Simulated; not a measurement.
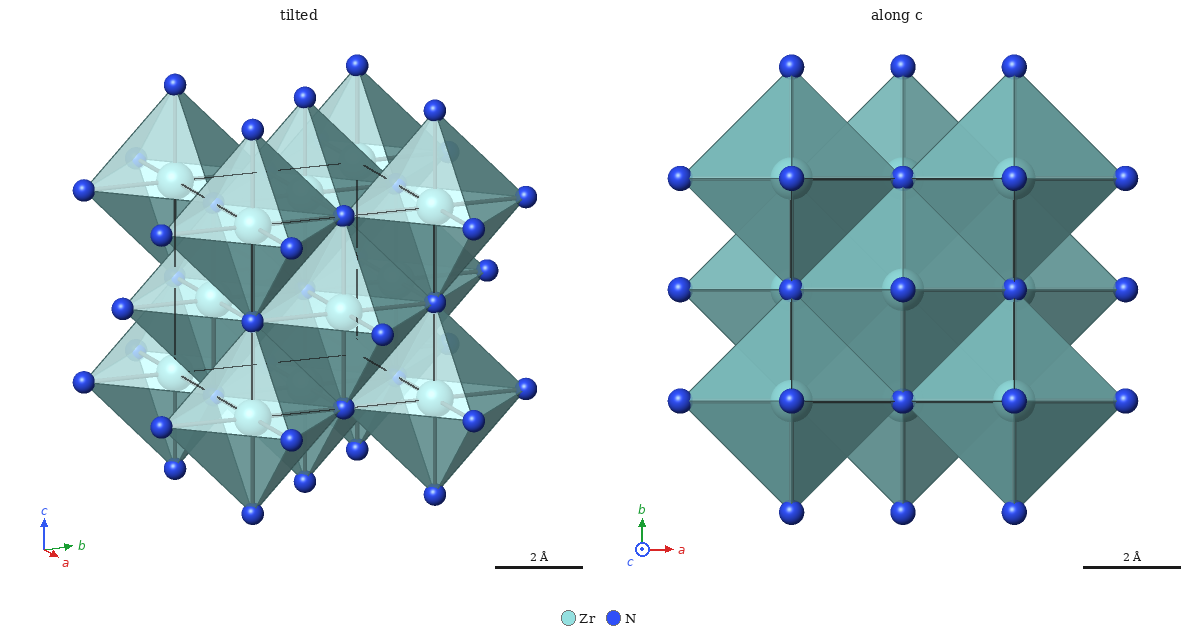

The crystal in a polyhedral representation, seen slightly off an axis and along the c axis. Thin lines show the conventional unit cell, with boundary atoms drawn in all their periodic places. Some atoms of the next cells are drawn as well. Cell: a = 4.59 Å, b = 4.59 Å, c = 4.59 Å, α = 90.00°, β = 90.00°, γ = 90.00°.

The model was built from a structure as deposited in the Crystallography Open Database. Earlier steps of the study may have refined or changed the cell and positions. The program was used for an electronic-structure calculation on it.

What structure is drawn here?

The stoichiometry is ZrN. The symmetry is that of Fm-3m (No. 225), on a face-centred cubic lattice. Prototype: rock salt (NaCl type). Cell content 4 Zr, 4 N; Z = 4. The polyhedra are ZrN6 octahedra; they share corners and edges. Each Zr is bonded to six N in an octahedral arrangement at about 2.3 Å. Each N atom is coordinated by six Zr in an octahedral arrangement at about 2.3 Å. Not all metal-metal contacts are counted.

Results below were computed with DFT PBE, scalar-relativistic, plane waves, PAW; the settings were plane waves to 420 eV, k-points about 0.12 Å⁻¹ apart, Gaussian smearing of 0.1 eV, no spin polarisation.

Is it conducting or gapped at this level?

A metal: bands cross the Fermi level.

What are the atomic charges by Bader's partition?

Zr +1.89 e; N -1.89 e.

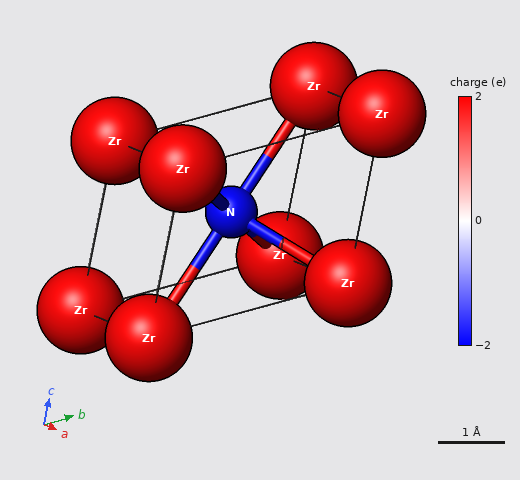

The atoms coloured by those charges. The run's cell of 2 atoms is drawn, so axes and origin can differ from the first picture.

Is this the optimised geometry for these settings?

Yes. All forces vanish to within 0.01 eV/Å. The pressure is 0.0 GPa, close to zero.

The PBE single point behind this (2 atoms in its input) took 27 s of wall time on one thread of AMD EPYC 7R43 (Zen 3), with a peak memory of 0.42 GiB. Launch command: `dft run input.yaml --threads 1 --pin off --max-ram 2560MiB --backend cpu --events-out ev --progress --plain --runs-dir out`. The host was shared, and the program was a development build.
